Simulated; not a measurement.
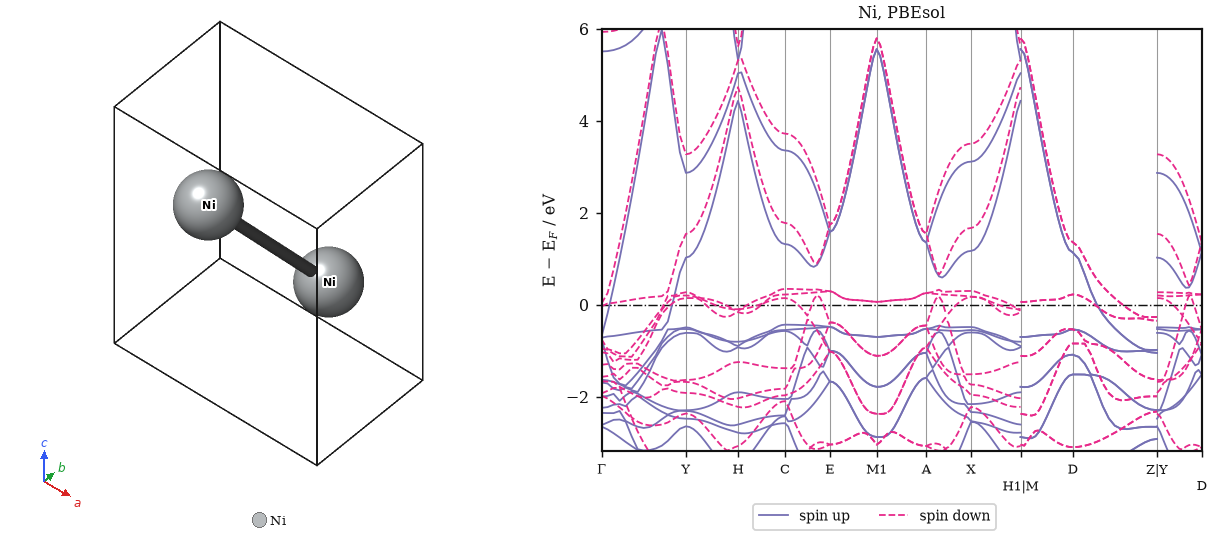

Band structure, beside the structure. Energies are counted from the Fermi level.

System: Ni, space group P2_1/m, close to Cmcm, 2 atoms in the cell.

```
Ni
1.0
     2.44802   -0.04896    0.00000
    -1.26641    2.14453    0.00000
     0.00000    0.00000    4.07281
Ni
2
Direct
  0.66667 0.33333 0.75000
  0.33333 0.66667 0.25000
```

Level of theory: PBEsol, built-in PAW, collinear spin, ferromagnetic start, no spin-orbit coupling, 11×10×6 k mesh, 420 eV cutoff, Fermi-Dirac smearing of 0.05 eV.

Question: Is there a gap at the Fermi level?

Answer: A metal: 2 spin-up and 5 spin-down bands cross the Fermi level along this path.

Question: Which levels at Y lie nearest to the Fermi level?

Answer: At Y the nearest levels lie 0.49 eV below and 0.15 eV above the Fermi level.

The run ends ferromagnetic, with 1.25 μB a cell. The PAW data sets were made with another functional. The k mesh is thin for a metal, so its Fermi level is uncertain by some hundredths of an eV. The cell is under a strain of −4 % (shear). In reduced coordinates of the cell that was run, Y is (−0.5, 0.5, 0), H is (−0.666, 0.322, 0), C is (−0.5, 0, 0), E is (−0.5, 0, −0.5), M1 is (−0.334, −0.322, −0.5), A is (0, −0.5, −0.5), X is (0, −0.5, 0), H1 is (−0.334, −0.322, 0), M is (−0.666, 0.322, −0.5), D is (−0.5, 0.5, −0.5) and Z is (0, 0, −0.5).

Timing: the PBEsol band structure behind this (2 atoms in its input) needed 14 s of wall time on 2 threads of Arm Neoverse V2, with a peak memory of 0.46 GiB. Command: `dft run input.yaml --threads 2 --pin off --max-ram 5632MiB --backend cpu --events-out ev --progress --plain --runs-dir out`. The host was shared with other jobs. The program was a development build.
